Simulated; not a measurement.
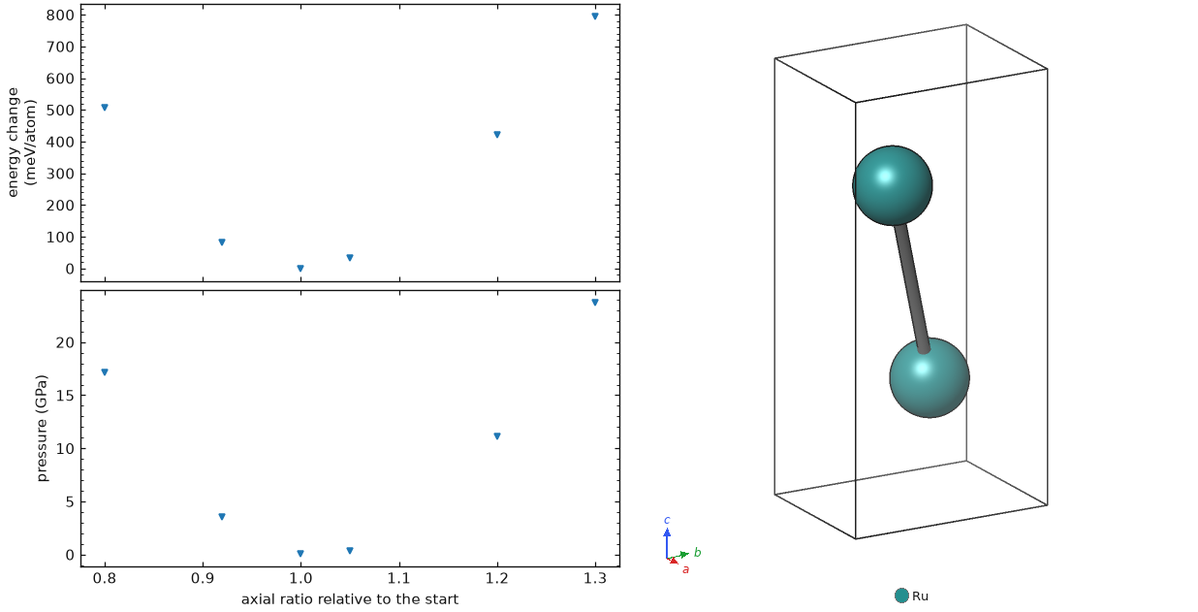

Plotted: energy change and pressure against relative axial ratio for Ru, space group P6_3/mmc (No. 194). The cell is drawn beside the plot.

Structure:
```yaml
crystal:
  lattice:
    - [2.72003, 0.00000, 0.00000]
    - [-1.36001, 2.35561, 0.00000]
    - [0.00000, 0.00000, 4.29677]
  atoms:
    - { symbol: Ru, position: [0.33333, 0.66667, 0.25000] }
    - { symbol: Ru, position: [0.66667, 0.33333, 0.75000] }
```

Method: deformation of a crystal at fixed volume, lengths along the axis scaled against those across it, fractional coordinates fixed, by plane-wave density functional theory with PAW datasets, free energies less that of the undisturbed cell, pressure positive in compression; scalar-relativistic. Level: PBE, no spin polarisation.

```csv
setting,value
wave cutoff,420 eV
k mesh,30×30×16
occupations,Gaussian
smearing width,0.15 eV
k shift,"(0, 0, 0) (mesh steps)"
start,relaxed
path,axial
axis direction,"(0, 0, 1) (Cartesian unit vector)"
```

The points at relative axial ratio 0.85, 0.96 and 1.10 are left out of the plot. What values does the calculation give there?

| axial ratio relative to the start | energy change (meV/atom) | pressure (GPa) |
| --- | --- | --- |
| 0.85 | 293 | 10.5 |
| 0.96 | 20 | 1.1 |
| 1.10 | 122 | 2.4 |

Keep in mind: the atomic fractions, and in a volume scan the shape, are frozen while scaling, which makes layered, chain and framework solids too stiff.

Timing: 9 of the runs behind this (PBE single point; inputs of 2 atoms) took 40 to 57 s of wall time each (median 44 s), on one thread of Intel Xeon at 2.5 GHz (Skylake/Cascade Lake). Launch command: `dft run input.yaml --threads 1 --pin off --max-ram 2560MiB --backend cpu --events-out ev --progress --plain --runs-dir out`. The hosts were shared, so the times are rough. The program was a development build.
